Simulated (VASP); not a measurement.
## Run report: Al₁₅GaO₂₄, efg calculation (part 2 of 4)

Continued. System: Al₁₅GaO₂₄ (defect cell, 40 atoms in the cell). Method: Kohn-Sham DFT of a periodic cell, PBE, VASP PAW PBE potentials, recommended, no spin polarisation (VASP 6.6.1); cutoff 520 eV, 3×3×3 k-mesh, fermi-dirac of 0.01 eV. The structure derives from an entry of the Crystallography Open Database. It belongs to a series of runs on one base structure; here: Ga on a Al site, charge +0, host positions.

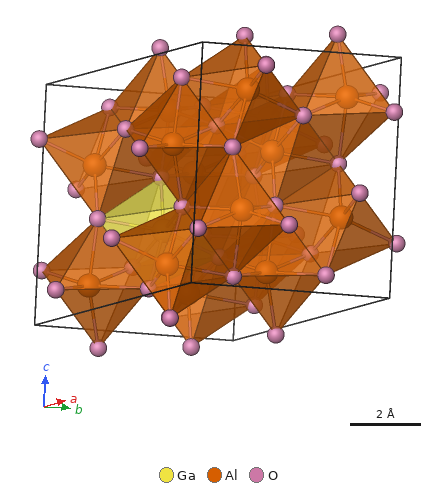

The input geometry (polyhedral view of the cell of the calculation, seen at an oblique angle; polyhedra are completed across the faces of the cell).

Parts of OUTCAR, continued:
```
   k-points           NKPTS =      6   k-points in BZ     NKDIM =      6   number of bands    NBANDS=    127
   number of dos      NEDOS =    301   number of ions     NIONS =     40
   total plane-waves  NPLWV = 157464
   dimension x,y,z NGX =    54 NGY =   54 NGZ =   54
   dimension x,y,z NGXF=   108 NGYF=  108 NGZF=  108
   ions per type =               1  15  24
   NGX,Y,Z   is equivalent  to a cutoff of  12.83, 12.83, 12.83 a.u.
   NGXF,Y,Z  is equivalent  to a cutoff of  25.65, 25.65, 25.65 a.u.
 SYSTEM =  Al15GaO24
   PREC   = accura    normal or accurate (medium, high low for compatibility)
   ISTART =      0    job   : 0-new  1-cont  2-samecut
   ICHARG =      2    charge: 1-file 2-atom 10-const
   ISPIN  =      1    spin polarized calculation?
   LNONCOLLINEAR =      F non collinear calculations
   LSORBIT =      F    spin-orbit coupling
   LASPH  =      T    aspherical Exc in radial PAW
   ENCUT  =  520.0 eV  38.22 Ry    6.18 a.u.  13.01 13.01 13.01*2*pi/ulx,y,z
   NELM   =    100;   NELMIN=  2; NELMDL= -5     # of ELM steps
   EDIFF  = 0.1E-07   stopping-criterion for ELM
   LREAL  =      T    real-space projection
   EDIFFG = 0.1E-06   stopping-criterion for IOM
   NSW    =      0    number of steps for IOM
   IBRION =     -1    ionic relax: 0-MD 1-quasi-New 2-CG
   NFREE  =      0    steps in history (QN), initial steepest desc. (CG)
   ISIF   =      2    stress and relaxation
   ISYM   =      2    0-nonsym 1-usesym 2-fastsym
   POTIM  = 0.5000    time-step for ionic-motion
   TEBEG  =    0.0;   TEEND  =   0.0 temperature during run
   PSTRESS=    0.0 pullay stress
   NELECT =     202.0000    total number of electrons
   NUPDOWN=      -1.0000    fix difference up-down
   EMIN   =  10.00;   EMAX   =-10.00  energy-range for DOS
   EFERMI =   0.00;   METHOD = LEGACY
   ISMEAR =    -1;   SIGMA  =   0.01  broadening in eV -4-tet -1-fermi 0-gaus
   EFERMI_NEDOS =   21; number of points for ismear=-14 and -15
   IALGO  =     68    algorithm
   IMIX   =      4    mixing-type and parameters
     AMIX     =   0.40;   BMIX     =  1.00
     AMIX_MAG =   1.60;   BMIX_MAG =  1.00
  volume/ion in A,a.u.               =       8.50        57.37
  Fermi-wavevector in a.u.,A,eV,Ry     =   1.376158  2.600562 25.766866  1.893811
  Thomas-Fermi vector in A             =   2.501428
   LORBIT       =      0    0 simple, 1 ext, 2 COOP (PROOUT), +10 PAW based schemes
   GGA     = PE    functional components
   LHFCALC =     F    Hartree Fock is set to
   AEXX    =    0.0000 exact exchange contribution
   IVDW    =     0    specifies the selected vdW correction
   LEPSILON=     F    determine dielectric tensor
   LRPA    =     F    only Hartree local field effects (RPA)
 non-spin polarized calculation
 RMM-DIIS sequential band-by-band and
  energy-cutoff  :      520.00
  volume of cell :      340.07
 maximum number of plane-waves:      9172
 NGX is ok and might be reduce to    54
   NGX = 27   NGY = 27   NGZ = 27

 number of electron     201.9999917 magnetization

 Free energy of the ion-electron system (eV)
  ---------------------------------------------------
  ext. energy  EPLUGINS =         0.00000000
  ---------------------------------------------------
  free energy    TOTEN  =      -294.58857049 eV

  energy without entropy =     -294.58857049  energy(sigma->0) =     -294.58857049

 E-fermi :   6.4166     XC(G=0): -11.7630     alpha+bet :-16.7566

 val. band max:        6.1036021776   @ k =   0.0000   0.0000   0.0000
 cond. band min:      12.1955117920   @ k =   0.0000   0.0000   0.0000
 fundamental gap:      6.0919096144
 Fermi energy:         6.4165613877

 k-point     1 :       0.0000    0.0000    0.0000
  band No.  band energies     occupation
      1     -13.1728      2.00000
      2     -12.0259      2.00000
      3     -11.9983      2.00000
      4     -11.9983      2.00000
      5     -11.3539      2.00000
      6     -11.3220      2.00000
      7     -11.3220      2.00000
      8     -11.1286      2.00000
      9     -11.1286      2.00000
     10     -11.1086      2.00000
     11     -10.9179      2.00000
     12     -10.9179      2.00000
     13     -10.9036      2.00000
     14     -10.8230      2.00000
     15     -10.7329      2.00000
     16     -10.7329      2.00000
     17     -10.6965      2.00000
     18     -10.5502      2.00000
     19     -10.5502      2.00000
     20     -10.3197      2.00000
     21     -10.3197      2.00000
     22     -10.1863      2.00000
     23     -10.1863      2.00000
     24     -10.1762      2.00000
     25      -5.6475      2.00000
     26      -5.6389      2.00000
     27      -5.6389      2.00000
     28      -5.4708      2.00000
     29      -5.4708      2.00000
     30      -0.9050      2.00000
     31      -0.2665      2.00000
     32      -0.0039      2.00000
     33      -0.0039      2.00000
     34       0.1428      2.00000
     35       0.3623      2.00000
     36       0.4334      2.00000
     37       0.4334      2.00000
     38       0.5487      2.00000
     39       0.5487      2.00000
     40       1.3690      2.00000
     41       1.3751      2.00000
     42       1.3751      2.00000
     43       1.3921      2.00000
     44       1.5738      2.00000
     45       1.5738      2.00000
     46       1.6705      2.00000
     47       1.8115      2.00000
     48       1.8115      2.00000
     49       1.8873      2.00000
     50       1.9188      2.00000
     51       1.9188      2.00000
     52       2.0996      2.00000
     53       2.1960      2.00000
     54       2.1960      2.00000
     55       2.3156      2.00000
     56       2.3197      2.00000
     57       2.3197      2.00000
     58       2.7558      2.00000
     59       2.8444      2.00000
     60       2.8444      2.00000
     61       2.9046      2.00000
     62       3.0920      2.00000
     63       3.5380      2.00000
     64       3.5897      2.00000
     65       3.5897      2.00000
     66       3.7741      2.00000
     67       3.7785      2.00000
     68       3.7785      2.00000
     69       4.3324      2.00000
     70       4.3722      2.00000
     71       4.3722      2.00000
     72       4.5662      2.00000
     73       4.5877      2.00000
     74       4.5877      2.00000
     75       4.6924      2.00000
     76       4.6924      2.00000
     77       4.7357      2.00000
     78       4.7539      2.00000
     79       4.7539      2.00000
     80       4.7965      2.00000
     81       4.8210      2.00000
     82       4.8210      2.00000
     83       4.9702      2.00000
     84       4.9702      2.00000
     85       5.0721      2.00000
     86       5.1213      2.00000
     87       5.1213      2.00000
     88       5.1840      2.00000
     89       5.2221      2.00000
     90       5.2221      2.00000
     91       5.4021      2.00000
     92       5.4642      2.00000
     93       5.4642      2.00000
     94       5.6710      2.00000
     95       5.6710      2.00000
     96       5.8369      2.00000
     97       5.9246      2.00000
     98       5.9246      2.00000
     99       6.0767      2.00000
    100       6.0767      2.00000
    101       6.1036      2.00000
    102      12.1955      0.00000
    103      14.8570      0.00000
    104      15.2901      0.00000
    105      15.8006      0.00000
    106      15.8007      0.00000
    107      15.8246      0.00000
    108      15.8404      0.00000
    109      15.8406      0.00000
    110      15.9808      0.00000
    111      16.0444      0.00000
    112      16.0444      0.00000
    113      16.3868      0.00000

 k-point     2 :       0.3333    0.0000    0.0000
  band No.  band energies     occupation
      1     -12.9902      2.00000
      2     -12.4869      2.00000
      3     -11.8733      2.00000
      4     -11.8620      2.00000
      5     -11.4920      2.00000
      6     -11.4846      2.00000
      7     -11.2477      2.00000
      8     -11.2277      2.00000
      9     -11.0713      2.00000
     10     -11.0113      2.00000
     11     -11.0047      2.00000
     12     -10.9176      2.00000
     13     -10.8830      2.00000
     14     -10.8086      2.00000
     15     -10.7075      2.00000
     16     -10.6519      2.00000
     17     -10.5948      2.00000
     18     -10.4936      2.00000
     19     -10.4384      2.00000
     20     -10.3782      2.00000
     21     -10.3091      2.00000
     22     -10.2280      2.00000
     23     -10.1961      2.00000
     24     -10.1839      2.00000
     25      -5.6471      2.00000
     26      -5.6398      2.00000
     27      -5.6390      2.00000
     28      -5.4698      2.00000
     29      -5.4643      2.00000
     30      -0.6584      2.00000
     31      -0.2467      2.00000
     32      -0.0907      2.00000
     33       0.0499      2.00000
     34       0.1535      2.00000
     35       0.1829      2.00000
     36       0.4228      2.00000
     37       0.4589      2.00000
     38       0.5015      2.00000
     39       0.7857      2.00000
     40       1.0468      2.00000
     41       1.1155      2.00000
     42       1.1337      2.00000
     43       1.2226      2.00000
     44       1.2516      2.00000
     45       1.2873      2.00000
     46       1.3108      2.00000
     47       1.5627      2.00000
     48       1.6971      2.00000
     49       1.9169      2.00000
     50       1.9429      2.00000
     51       2.0722      2.00000
     52       2.0933      2.00000
     53       2.1692      2.00000
     54       2.5344      2.00000
     55       2.5500      2.00000
     56       2.5990      2.00000
     57       2.7378      2.00000
     58       2.7667      2.00000
     59       3.0896      2.00000
     60       3.2305      2.00000
     61       3.3512      2.00000
     62       3.5265      2.00000
     63       3.5740      2.00000
     64       3.6764      2.00000
     65       3.7142      2.00000
     66       3.8915      2.00000
     67       3.8957      2.00000
     68       3.9061      2.00000
     69       4.0203      2.00000
     70       4.2518      2.00000
     71       4.2691      2.00000
     72       4.3084      2.00000
     73       4.3908      2.00000
     74       4.4046      2.00000
     75       4.4543      2.00000
     76       4.5447      2.00000
     77       4.6890      2.00000
     78       4.7310      2.00000
     79       4.8114      2.00000
     80       4.8371      2.00000
     81       4.8666      2.00000
     82       4.8980      2.00000
     83       4.9327      2.00000
     84       5.0422      2.00000
     85       5.1231      2.00000
     86       5.1995      2.00000
     87       5.2418      2.00000
     88       5.3325      2.00000
     89       5.3459      2.00000
     90       5.3600      2.00000
     91       5.3709      2.00000
     92       5.3972      2.00000
     93       5.4617      2.00000
     94       5.5344      2.00000
     95       5.6814      2.00000
     96       5.7113      2.00000
     97       5.7504      2.00000
     98       5.7911      2.00000
     99       5.8427      2.00000
    100       5.9717      2.00000
    101       6.0815      2.00000
    102      12.9672      0.00000
    103      14.4440      0.00000
    104      15.1718      0.00000
    105      15.7610      0.00000
    106      15.8324      0.00000
    107      15.9311      0.00000
    108      15.9930      0.00000
    109      16.0587      0.00000
    110      16.1223      0.00000
    111      16.1412      0.00000
    112      16.2333      0.00000
    113      16.2856      0.00000

 k-point     3 :       0.3333    0.3333    0.0000
  band No.  band energies     occupation
      1     -12.8340      2.00000
      2     -12.3096      2.00000
      3     -12.2755      2.00000
      4     -11.9442      2.00000
      5     -11.7528      2.00000
      6     -11.3760      2.00000
      7     -11.3354      2.00000
      8     -11.1734      2.00000
      9     -11.1404      2.00000
     10     -10.9639      2.00000
     11     -10.9355      2.00000
     12     -10.8419      2.00000
     13     -10.8101      2.00000
     14     -10.7574      2.00000
     15     -10.7421      2.00000
     16     -10.5749      2.00000
     17     -10.4801      2.00000
     18     -10.4408      2.00000
     19     -10.4226      2.00000
     20     -10.3758      2.00000
     21     -10.3275      2.00000
     22     -10.2780      2.00000
     23     -10.2238      2.00000
     24     -10.1903      2.00000
     25      -5.6469      2.00000
     26      -5.6406      2.00000
     27      -5.6392      2.00000
     28      -5.4671      2.00000
     29      -5.4596      2.00000
     30      -0.4710      2.00000
     31      -0.1249      2.00000
     32      -0.1089      2.00000
     33      -0.0649      2.00000
     34       0.0918      2.00000
     35       0.1789      2.00000
     36       0.2189      2.00000
     37       0.3055      2.00000
     38       0.5214      2.00000
     39       0.5816      2.00000
     40       0.6637      2.00000
     41       0.9995      2.00000
     42       1.0966      2.00000
     43       1.1184      2.00000
     44       1.1661      2.00000
     45       1.2910      2.00000
     46       1.3013      2.00000
     47       1.8245      2.00000
     48       1.8404      2.00000
     49       1.9204      2.00000
     50       2.0147      2.00000
     51       2.0356      2.00000
     52       2.2691      2.00000
     53       2.3427      2.00000
     54       2.4657      2.00000
     55       2.8040      2.00000
     56       2.9984      2.00000
     57       3.0260      2.00000
     58       3.1416      2.00000
     59       3.2318      2.00000
     60       3.2409      2.00000
     61       3.2632      2.00000
     62       3.2949      2.00000
     63       3.5354      2.00000
     64       3.6253      2.00000
     65       3.7058      2.00000
     66       3.7533      2.00000
     67       3.7772      2.00000
     68       3.8743      2.00000
     69       4.0010      2.00000
     70       4.0222      2.00000
     71       4.3680      2.00000
     72       4.3988      2.00000
     73       4.4426      2.00000
     74       4.4679      2.00000
     75       4.5372      2.00000
     76       4.5700      2.00000
     77       4.6387      2.00000
     78       4.6889      2.00000
     79       4.7117      2.00000
     80       4.7418      2.00000
     81       4.7754      2.00000
     82       4.8460      2.00000
     83       4.9123      2.00000
     84       5.0317      2.00000
     85       5.0907      2.00000
     86       5.1151      2.00000
     87       5.1388      2.00000
     88       5.2399      2.00000
     89       5.2801      2.00000
     90       5.4368      2.00000
     91       5.4481      2.00000
     92       5.4734      2.00000
     93       5.4955      2.00000
     94       5.5344      2.00000
     95       5.6240      2.00000
     96       5.7664      2.00000
     97       5.7892      2.00000
     98       5.8390      2.00000
     99       5.8813      2.00000
    100       5.9497      2.00000
    101       5.9839      2.00000
    102      13.4570      0.00000
    103      14.6093      0.00000
    104      14.9915      0.00000
    105      15.2694      0.00000
    106      15.5826      0.00000
    107      15.6627      0.00000
    108      15.7584      0.00000
    109      15.8759      0.00000
    110      16.0743      0.00000
    111      16.1867      0.00000
    112      16.2428      0.00000
    113      16.3325      0.00000

 k-point     4 :      -0.3333    0.3333    0.0000
  band No.  band energies     occupation
      1     -12.7927      2.00000
      2     -12.3802      2.00000
      3     -12.3393      2.00000
      4     -11.8407      2.00000
      5     -11.7179      2.00000
      6     -11.4252      2.00000
      7     -11.3989      2.00000
      8     -11.1502      2.00000
      9     -11.0719      2.00000
     10     -10.9583      2.00000
     11     -10.9379      2.00000
     12     -10.8226      2.00000
     13     -10.7879      2.00000
     14     -10.7462      2.00000
     15     -10.6994      2.00000
     16     -10.6097      2.00000
     17     -10.5557      2.00000
     18     -10.4723      2.00000
     19     -10.4401      2.00000
     20     -10.3734      2.00000
     21     -10.3603      2.00000
     22     -10.2460      2.00000
     23     -10.2105      2.00000
     24     -10.1696      2.00000
     25      -5.6469      2.00000
     26      -5.6401      2.00000
     27      -5.6397      2.00000
     28      -5.4673      2.00000
     29      -5.4599      2.00000
     30      -0.5971      2.00000
     31      -0.2117      2.00000
     32      -0.0232      2.00000
     33       0.1022      2.00000
     34       0.1380      2.00000
     35       0.2419      2.00000
     36       0.3290      2.00000
     37       0.3861      2.00000
     38       0.4683      2.00000
     39       0.5000      2.00000
     40       0.5178      2.00000
     41       0.8769      2.00000
     42       0.9581      2.00000
     43       0.9924      2.00000
     44       1.4999      2.00000
     45       1.5349      2.00000
     46       1.5977      2.00000
     47       1.6046      2.00000
     48       1.7996      2.00000
     49       1.8422      2.00000
     50       1.8723      2.00000
     51       2.1210      2.00000
     52       2.1661      2.00000
     53       2.2012      2.00000
     54       2.4188      2.00000
     55       2.6619      2.00000
     56       2.6988      2.00000
     57       3.0618      2.00000
     58       3.0956      2.00000
     59       3.2461      2.00000
     60       3.4248      2.00000
     61       3.4483      2.00000
     62       3.4787      2.00000
     63       3.5294      2.00000
     64       3.6393      2.00000
     65       3.8657      2.00000
     66       3.8880      2.00000
     67       3.9296      2.00000
     68       4.0028      2.00000
     69       4.0687      2.00000
     70       4.1093      2.00000
     71       4.1856      2.00000
     72       4.2395      2.00000
     73       4.3269      2.00000
     74       4.3768      2.00000
     75       4.4208      2.00000
     76       4.4805      2.00000
     77       4.5955      2.00000
     78       4.6656      2.00000
     79       4.6925      2.00000
     80       4.7243      2.00000
     81       4.8462      2.00000
     82       4.9010      2.00000
     83       4.9457      2.00000
     84       4.9960      2.00000
     85       5.0518      2.00000
     86       5.0743      2.00000
     87       5.1307      2.00000
     88       5.2153      2.00000
     89       5.3126      2.00000
     90       5.3831      2.00000
     91       5.5051      2.00000
     92       5.5238      2.00000
     93       5.5355      2.00000
     94       5.5587      2.00000
     95       5.6283      2.00000
     96       5.6947      2.00000
     97       5.7138      2.00000
     98       5.8044      2.00000
     99       5.8838      2.00000
    100       5.9784      2.00000
    101       6.0982      2.00000
    102      13.6117      0.00000
    103      14.5298      0.00000
    104      14.8563      0.00000
    105      15.2523      0.00000
    106      15.5608      0.00000
    107      15.6586      0.00000
    108      15.8269      0.00000
    109      16.1129      0.00000
    110      16.3237      0.00000
    111      16.3764      0.00000
    112      16.4004      0.00000
    113      16.4380      0.00000
```

Time and hardware: the VASP run behind this (40 atoms in its input) took 13 min of wall time on one MPI rank of Intel Xeon Platinum 8259CL (Skylake/Cascade Lake). Command: `mpirun -np 1 vasp_std > vasp.out`. The machine was shared with other jobs.
